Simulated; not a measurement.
Ge

Input

```
crystal:
  lattice:
    - [2.8374271074, 2.8374271074, 0.0]
    - [-2.8374271074, 2.8374271074, 0.0]
    - [0.2407636739, 0.2407636739, 5.6748542148]
  atoms:
    - { symbol: Ge, position: [0.5037469441, 0.5, 0.4998288458] }
    - { symbol: Ge, position: [0.4962530559, 0.0, 0.2501711542] }
    - { symbol: Ge, position: [0.0037469441, 0.0, -0.0001711542] }
    - { symbol: Ge, position: [-0.0037469441, 0.5, 0.7501711542] }
basis:
  ecutwfc: 420
kpoints:
  mp_grid: { grid: [14, 14, 10] }
hamiltonian:
  xc: pbesol
scf:
  occupations: { method: gaussian, width: 0.1 }
output:
  forces: true
  stress: true
  eigenvalues: true
  write_density: true
  write_potential: true
  elf: true
  volumetric_format: npy
relax:
  adjacent_minimum: "off"
  f_tol: 0.008
  max_steps: 40
```

Launched as:

```sh
dft run input.yaml --threads 1 --pin off --max-ram 2560MiB --backend cpu --events-out ev --progress --plain --runs-dir out
```

Below, planes, directions and counts refer to the conventional cell (a = 6.76 Å, b = 4.01 Å, c = 4.01 Å, α = 90.00°, β = 122.91°, γ = 90.00°).

The fields are those of the run's last geometry, not of the input's.

Space group C2/m; a cell that goes back to a database of computed crystals (as listed there, or changed since), not necessarily the ambient phase.

Computed with DFT PBEsol, scalar-relativistic, plane waves, PAW.

The density is the valence pseudo-density of a PAW calculation; it isn't the true density close to the nuclei.

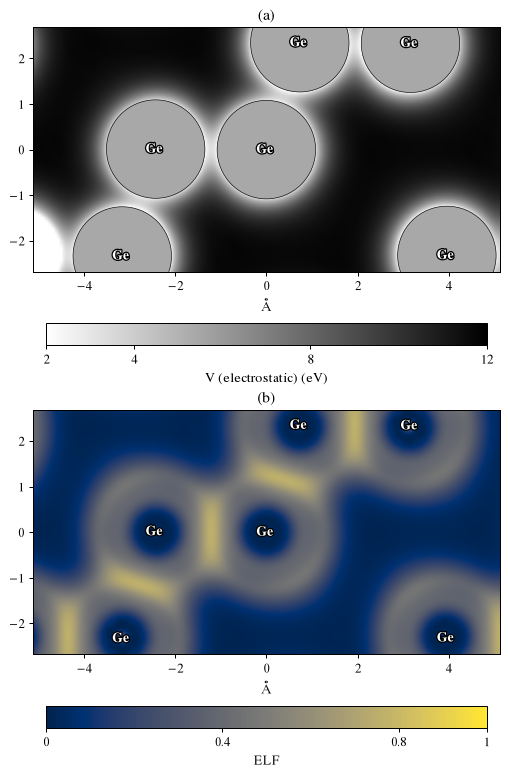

Figure 1. (a) electrostatic potential energy of an electron; (b) ELF on the (111) plane of the conventional cell. Grey discs cover the atomic cores in the potential map.

What do the fields say about this system?

Answer. The plane passes through Ge nuclei.
Ge–Ge (2.43 Å): the ELF peaks at about 0.75 between the atoms.
Outside the cores the potential energy rises away from the atoms and is highest about 2.4 Å from the nearest atoms; its zero is arbitrary.

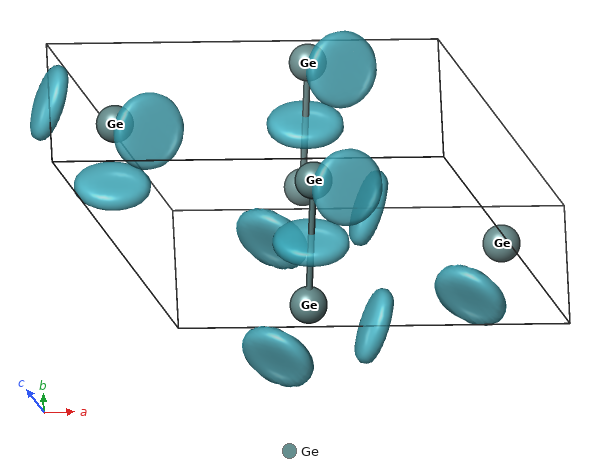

Figure 2. Isosurface of the electron localisation function at 0.65 (cyan), seen at an oblique angle. Only the valence region is drawn (cores and ρ < 0.01 e/Å³ removed). Sticks mark near contacts.

Describe the localisation domains.

Answer. The ELF exceeds this value in eight regions between bonded Ge–Ge atoms, counted in one cell of 4 atoms. Regions shared between cells count once. Profiles from the grid: Ge–Ge (2.49 Å): the ELF peaks at about 0.75 between the atoms.

Metal or insulator at this level of theory?

Answer. It is metallic or semimetallic at this level of theory: no gap opens.

Run time: the PBEsol relaxation behind this (4 atoms in its input) took 4.2 min on one thread of Arm Neoverse V2, with a peak memory of 1.3 GiB. The host was shared with other jobs. The program was a development build.
